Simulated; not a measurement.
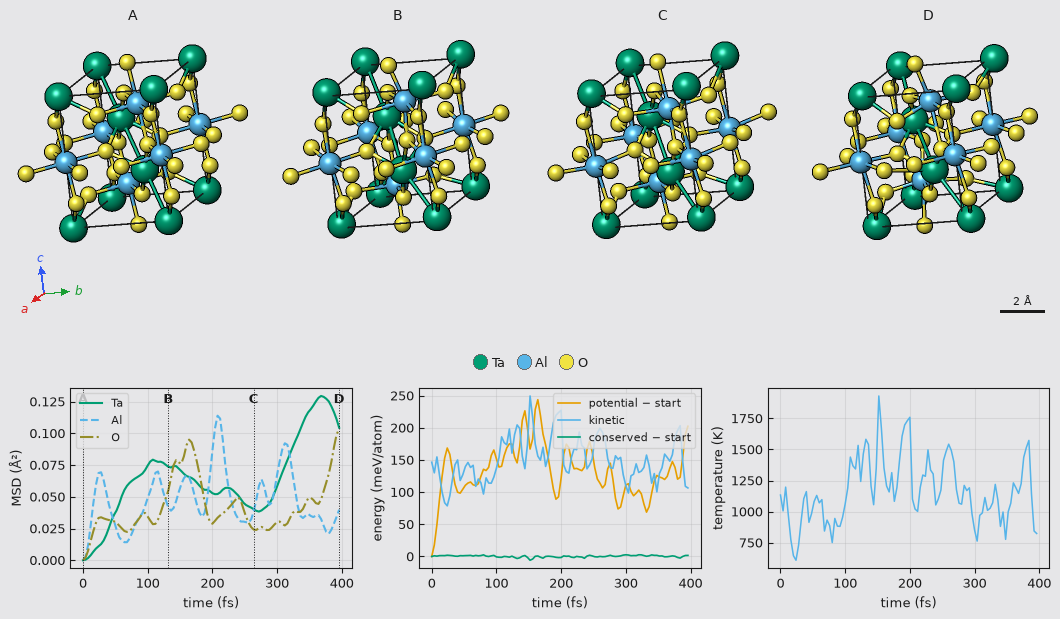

First-principles dynamics of an 18-atom cell of TaAlO₄ (set up in Cmmm), 396 fs long. Frames (A at 0 fs, B at 132 fs, C at 264 fs, D at 396 fs) and the history of the run. Style: ball-and-stick. Shown: the simulation cell, slightly off an axis. Bonds to atoms that aren't drawn are left out.

Theory: DFT PBEsol, scalar-relativistic, plane waves, PAW. Run with plane-wave cutoff 420 eV; k-point mesh 2 × 2 × 2; Fermi-Dirac smearing 0.103 eV; volume 1.04 times that of the reference cell; Langevin thermostat and barostat (NPT); set temperature 1200 K; time step 4 fs; friction 0.02 per fs; target pressure 0 GPa.

Input
```yaml
crystal:
  lattice:
    - [-3.2667866027, -3.3231516998, 3.0536097588]
    - [-3.2667866027, 3.3231516998, 3.0536097588]
    - [-6.5335732053, 0.0, -3.0536097588]
  atoms:
    - { symbol: Ta, position: [0.3333333333, 0.3333333333, 0.6666666667] }
    - { symbol: Ta, position: [0.6666666667, 0.6666666667, 0.3333333333] }
    - { symbol: Ta, position: [0.0, 0.0, 0.0] }
    - { symbol: Al, position: [0.3333333333, 0.3333333333, 0.1666666667] }
    - { symbol: Al, position: [0.6666666667, 0.6666666667, 0.8333333333] }
    - { symbol: Al, position: [1.0, 1.0, 0.5] }
    - { symbol: O, position: [0.1027326667, 0.1027326667, 0.2054653333] }
    - { symbol: O, position: [0.436066, 0.436066, 0.872132] }
    - { symbol: O, position: [0.7693993333, 0.7693993333, 0.5387986667] }
    - { symbol: O, position: [0.6317703333, 0.0348963333, 0.1666666667] }
    - { symbol: O, position: [0.9651036667, 0.3682296667, 0.8333333333] }
    - { symbol: O, position: [0.298437, 0.701563, 0.5] }
    - { symbol: O, position: [0.0348963333, 0.6317703333, 0.1666666667] }
    - { symbol: O, position: [0.3682296667, 0.9651036667, 0.8333333333] }
    - { symbol: O, position: [0.701563, 0.298437, 0.5] }
    - { symbol: O, position: [0.2306006667, 0.2306006667, 0.4612013333] }
    - { symbol: O, position: [0.563934, 0.563934, 0.127868] }
    - { symbol: O, position: [0.8972673333, 0.8972673333, 0.7945346667] }
basis:
  ecutwfc: 420
kpoints:
  mp_grid: { grid: [2, 2, 2], shift: [0.5, 0.5, 0.5] }
hamiltonian:
  xc: pbesol
scf:
  occupations: { method: fermi_dirac, width: 0.1034 }
  lower_state_search: "off"
  convergence: { dr2_threshold: 1.0e-07 }
output:
  forces: true
  stress: true
md:
  timestep: 4.0
  n_steps: 99
  ensemble: npt_langevin
  temperature: 1200.0
  initial_velocities: maxwell_boltzmann
  seed: 15450
  friction: 0.02
  pressure: 0.0
```

Launched with:
```bash
dft run input.yaml --threads 4 --pin off --max-ram 5120MiB --backend cpu --events-out ev --progress --plain --runs-dir out
```

What do the frames and curves show?

Answer. Over the second half the temperature averages 1165 K (spread ±220 K). The potential energy in the second half lies on average 126 meV per atom above the first frame. The mean pressure there is −4.6 GPa. The volume ends −3.8 % from the start. In the second half of the run the atoms are, in the root-mean-square, this far from where they began (common drift taken out): Ta 0.28 Å, Al 0.23 Å, O 0.20 Å. That is small against the typical shortest distance between atoms in the first frame, about 2.0 Å: the atoms vibrate about their sites and the arrangement holds. The time step of 4 fs is long for the fastest vibrations here (lightest element oxygen).

The run took about 5 core-minutes on a shared host.
